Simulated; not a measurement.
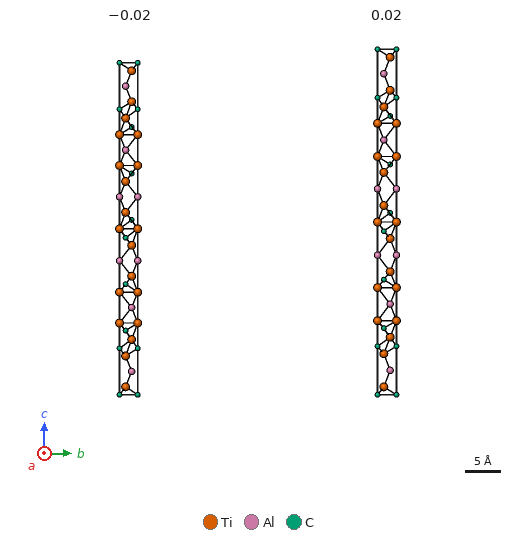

A crystal of Ti₅Al₂C₃ (set up in R-3m), under equal strain along all axes (cell held, atoms relaxed), with energies (extrapolated to zero smearing) counted from the relaxed crystal, which is the row at zero. The picture shows the first and the last member. The picture is a ball-and-stick view of the conventional cell (3 times the calculation's cell), seen along the a axis. Lengths and directions refer to the drawn axes.

Computed with an electronic-structure code: DFT PBE, scalar-relativistic, plane waves, PAW. Set-up: plane-wave cutoff 420 eV; k-point mesh 12 × 12 × 12; occupations gaussian; smearing width 0.1 eV; no spin polarisation; atoms relaxed in a fixed cell; force threshold 0.008 eV/Å.

| strain | energy (meV/atom) | a (Å) | c (Å) |
| --- | --- | --- | --- |
| −0.02 | 23.61 | 3.012 | 47.641 |
| −0.01 | ? | ? | ? |
| 0.0 | 0.00 | 3.074 | 48.613 |
| 0.01 | 5.33 | 3.105 | 49.099 |
| 0.02 | 20.64 | 3.135 | 49.585 |

> Estimate the missing row from the others, and compare with the calculation.

A parabola through three neighbouring rows (−0.02, 0.0, 0.01) gives, with Lagrange weights, (0.3333)(23.61) + (1.0000)(0.00) + (−0.3333)(5.33) = 6.09 meV/atom. The calculation gives 5.71 meV/atom (a = 3.043 Å, c = 48.127 Å). The estimate is 0.38 meV/atom too high. From the first member to the last: Al–Ti 2.823 → 2.997 Å, Al–Ti 2.813 → 2.977 Å, Ti–Ti 3.012 → 3.135 Å.

The whole series:

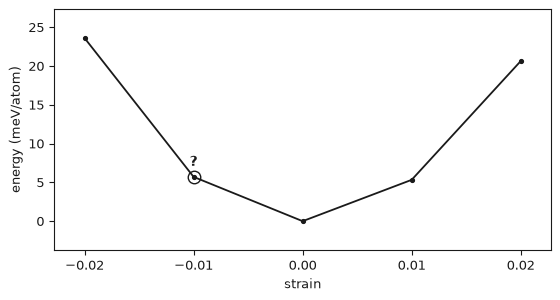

Wall times with 10 atoms in the input, where recorded: PBE single point, 11 s; PBE relaxation (4 runs), 44 to 51 s each. They ran on 2 threads of AMD EPYC 9R45 (Zen 5). Launch command: `dft run input.yaml --threads 2 --pin off --max-ram 5120MiB --backend cpu --events-out ev --progress --plain --runs-dir out`. Each time covers all that its run computed. The hosts were shared, and the program was a development build.
